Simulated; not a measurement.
Band-structure calculation, with input and output: ZnS (part 2 of 2)

Continued. System: ZnS (Cmc2₁, 4 atoms in the cell). Method: DFT, HSE06, plane waves, PAW, no spin polarisation; cutoff 420 eV, 6×6×4 k-mesh, fixed occupations. The structure derives from an entry of the Crystallography Open Database. The geometry comes from this level: r2SCAN (a point of a series of strains). It belongs to a series of runs on one base structure; here: uniaxial_x strain -4.3%.

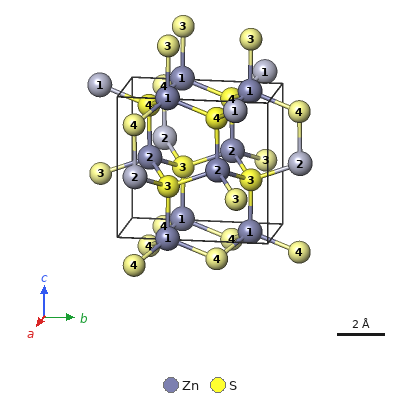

*The structure (ball-and-stick view of the cell 2 times as large as that of the calculation, set on its symmetry axes, seen slightly off an axis; neighbours outside the cell are drawn fainter; atoms are numbered from 1 in the order of the input).*

Output, continued:
```
  k-point 2: bands = ["-8.4910", "-8.4910", "-2.3004", "-2.3004", "-2.2705", "-2.2705", "-2.2580", "-2.2580", "-1.8515", "-1.8515", "-1.8451", "-1.8451", "2.4119", "2.4119", "5.1365", "5.1365", "5.4441", "5.4441", "10.8273", "10.8273", "13.7378", "13.7378", "13.9318"]
  k-point 38: bands = ["-7.6609", "-7.6609", "-2.2164", "-2.2164", "-2.1453", "-2.1453", "-2.0064", "-2.0064", "-1.8388", "-1.8388", "-1.5640", "-1.5640", "0.5990", "0.5990", "3.0506", "3.0506", "4.0225", "4.0225", "11.0989", "11.0989", "12.8900", "12.8900", "14.4274"]
```

File bands.tsv:
```
# k_distance	band_0	band_1	band_2	band_3	band_4	band_5	band_6	band_7	band_8	band_9	band_10	band_11	band_12	band_13	band_14	band_15	band_16	band_17	band_18	band_19	band_20	band_21	band_22
# fermi_ev = 5.918864
# lock_threshold_ev = 1e-6
# [0, 0, 0] at k_distance = 0.000000
# [0.5, 0, 0] at k_distance = 0.985647
# [0.3333333333, 0.3333333333, 0] at k_distance = 1.542319
# [0, 0, 0.5] at k_distance = 2.764071
# [0.5, 0, 0.5] at k_distance = 3.749718
# [0.3333333333, 0.3333333333, 0.5] at k_distance = 4.306389
# levels_relative_to = fermi_ev
# free_energy_ev = -8446.696102
# largest_residual_norms_ev = 2.745e-4 3.046e-4 2.070e-3 1.570e-3 1.550e-3 1.903e-3 1.882e-3 1.890e-3 2.166e-3 2.653e-3 1.877e-3 1.545e-3 7.639e-4 9.851e-4 1.107e-3 1.122e-3 7.186e-4 7.443e-4 1.250e-3 8.106e-4 1.671e-3 1.954e-3 1.354e-3
0.000000	-14.889705	-13.840932	-8.276056	-8.255706	-8.226720	-8.169415	-8.140081	-7.814349	-7.802487	-7.737256	-7.734504	-7.543239	-6.218279	-1.279788	-0.914325	-0.343916	-0.229632	0.000000	3.438250	4.446740	7.331454	7.466143	7.804889
0.985647	-13.766136	-13.404339	-8.188267	-8.152399	-8.004649	-7.978100	-7.949929	-7.878709	-7.740301	-7.696651	-7.515949	-7.430739	-5.662618	-4.746719	-3.878233	-2.744790	-2.074844	-1.237054	4.517972	5.299889	5.746860	7.792968	8.829125
1.542319	-13.512720	-13.512337	-8.224200	-8.019009	-8.014633	-7.931437	-7.852650	-7.839897	-7.802780	-7.777233	-7.391558	-7.386239	-4.960040	-4.927789	-4.518801	-2.856958	-2.839524	-2.588950	4.850521	7.384342	7.441430	8.918847	9.073242
2.764071	-14.409853	-14.409853	-8.219286	-8.219286	-8.189381	-8.189381	-8.176848	-8.176848	-7.770394	-7.770394	-7.763928	-7.763928	-3.507008	-3.507008	-0.782382	-0.782382	-0.474748	-0.474748	4.908468	4.908468	7.818964	7.818964	8.012944
3.749718	-13.575071	-13.575071	-8.175702	-8.175702	-8.050684	-8.050684	-7.900276	-7.900276	-7.725025	-7.725025	-7.474705	-7.474705	-5.658343	-5.658343	-2.128390	-2.128390	-2.024939	-2.024939	4.414016	4.414016	6.168628	6.168628	9.926395
4.306389	-13.495353	-13.495353	-8.093072	-8.093072	-8.070212	-8.070212	-7.840811	-7.840811	-7.807532	-7.807532	-7.341162	-7.341162	-5.472186	-5.472186	-3.658338	-3.658338	-1.787980	-1.787980	5.531158	5.531158	7.150125	7.150125	8.937244
```

File rho_z.tsv:
```
# z_ang	rho[e/angstrom^3]
# format = dft-planar-average/11
# lattice	3.641414067	0.000000000	0.000000000
# lattice	-1.820707034	3.295597333	0.000000000
# lattice	0.000000000	0.000000000	6.244017521
# sites	4
# site	30	-0.000000000	2.198584102	0.047975193
# site	30	1.820707034	1.097013231	3.169983954
# site	16	-0.000000000	2.236207490	2.355971553
# site	16	1.820707034	1.059389842	5.477980313
0.000000	1.476271e0
0.138756	1.358121e0
0.277512	9.285799e-1
0.416268	5.207397e-1
0.555024	2.862307e-1
0.693780	1.769405e-1
0.832536	1.259371e-1
0.971292	1.044793e-1
1.110048	1.025656e-1
1.248804	1.149482e-1
1.387559	1.398771e-1
1.526315	1.766969e-1
1.665071	2.223342e-1
1.803827	2.694053e-1
1.942583	3.093721e-1
2.081339	3.395378e-1
2.220095	3.673180e-1
2.358851	4.048886e-1
2.497607	4.599867e-1
2.636363	5.452813e-1
2.775119	7.105287e-1
2.913875	1.018157e0
3.052631	1.376199e0
3.191387	1.472237e0
3.330143	1.161242e0
3.468899	7.055721e-1
3.607655	3.826625e-1
3.746411	2.210075e-1
3.885166	1.467146e-1
4.023922	1.122943e-1
4.162678	1.015042e-1
4.301434	1.071363e-1
4.440190	1.258792e-1
4.578946	1.568867e-1
4.717702	1.987917e-1
4.856458	2.462613e-1
4.995214	2.906789e-1
5.133970	3.254320e-1
5.272726	3.529609e-1
5.411482	3.842263e-1
5.550238	4.299373e-1
5.688994	4.969130e-1
5.827750	6.130597e-1
5.966506	8.460214e-1
6.105262	1.207736e0
```

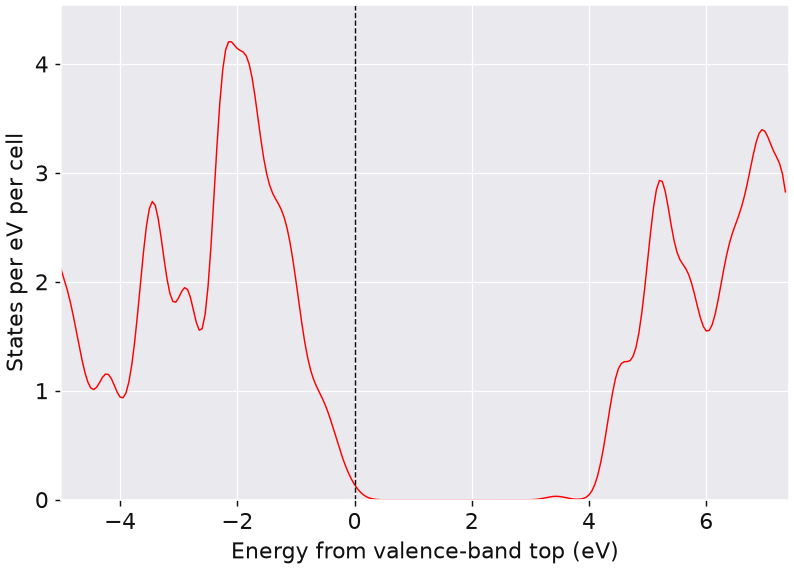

*Density of states (the curve is built from the levels of the k mesh with Gaussians 0.4 eV wide, which also blur the band edges), with energies from the valence-band top.*

There is a gap of 3.44 eV on the k-point mesh. Small ripples come from the finite k-point mesh.

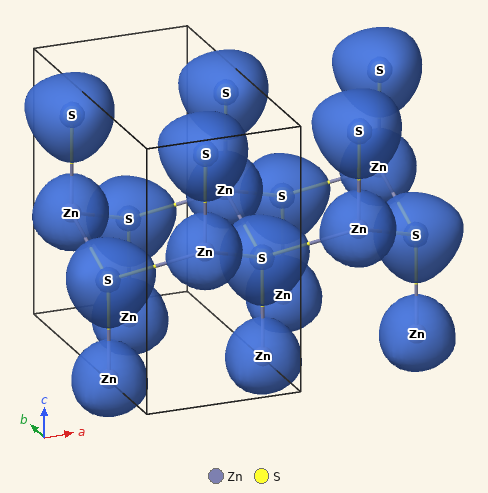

*Isosurface of the valence electron density at 0.6 e/Å³ (blue), seen at an oblique angle. Sticks mark near contacts. The outline is the cell set on symmetry axes.*

At this value the density breaks into separate islands; it holds about 70 % of the electrons treated as valence. It is pinched off along the Zn–S (2.30 Å) contacts. On the grid the lowest density along these lines, outside the cores, is 0.51 e/Å³ (Zn–S, 2.30 Å). The plotted fields are those of the smooth pseudo-waves, so they aren't physical inside the PAW spheres.

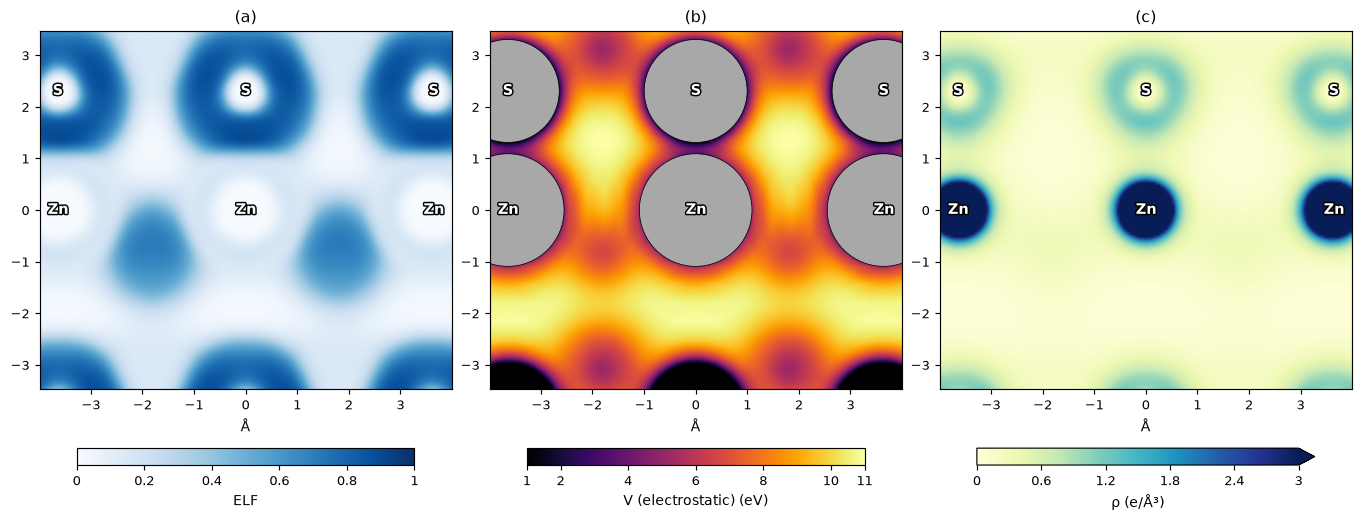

*(a) electron localisation function; (b) electrostatic potential (local pseudopotential plus Hartree) felt by an electron; (c) valence electron density on the (010) plane of the conventional cell. Grey discs, where drawn, cover atomic cores.*

Zn–S (2.31 Å): ρ is about 0.51 e/Å³ halfway; the ELF is about 0.55 at the midpoint. Away from the nuclei the density in this plane falls to 0.03 e/Å³ at its lowest. Outside the cores the potential energy rises away from the atoms and is highest about 2.0 Å from the nearest atoms; outside the discs it spans about 10 eV, and its zero is arbitrary.

The run was set up as follows.

Input file:
```yaml
crystal:
  lattice:
    - [3.6414140671, 0.0, 0.0]
    - [-1.8207070336, 3.2955973328, 0.0]
    - [0.0, 0.0, 6.2440175211]
  atoms:
    - { symbol: Zn, position: [0.3335638246, 0.6671276493, 0.0076833854] }
    - { symbol: Zn, position: [0.6664361754, 0.3328723507, 0.5076833854] }
    - { symbol: S, position: [0.3392719535, 0.6785439071, 0.3773166146] }
    - { symbol: S, position: [0.6607280465, 0.3214560929, 0.8773166146] }
kpoints:
  mp_grid: { grid: [6, 6, 4] }
  band_path:
    path:
      - [0.0, 0.0, 0.0]
      - [0.5, 0.0, 0.0]
      - [0.3333333333, 0.3333333333, 0.0]
      - [0.0, 0.0, 0.5]
      - [0.5, 0.0, 0.5]
      - [0.3333333333, 0.3333333333, 0.5]
    npoints: 1
hamiltonian:
  xc: hse06
scf:
  occupations: { method: fixed }
  n_extra_bands: 5
output:
  forces: true
  stress: true
  eigenvalues: true
  write_density: true
  write_potential: true
  elf: true
  volumetric_format: npy
```

Launch command:
```bash
dft run input.yaml --threads 4 --pin off --max-ram 4608MiB --backend cpu --events-out ev --progress --plain --runs-dir out
```

Summary:

| quantity | value |
| --- | --- |
| outcome | converged |
| space group (tolerance 0.01 Å) | Cmc2₁ (36) |
| electrons treated | 36 |
| free energy | −8446.6961 eV |
| Fermi energy | 5.919 eV |
| gap on the k-point mesh | 3.44 eV |
| pressure | 5.40 GPa |
| largest force (length of the vector) | 0.004 eV/Å |
| hardware | 4 threads of Intel Xeon (Granite Rapids), 32 GiB of memory available, shared host |
| wall time | 60 s (CPU time 3.5 min) |
| peak memory | 2.2 GiB |

Notes:

Warnings of the run: the exchange loop's threshold is looser than advised for the stress; the SCF threshold is looser than advised for the printed stress.
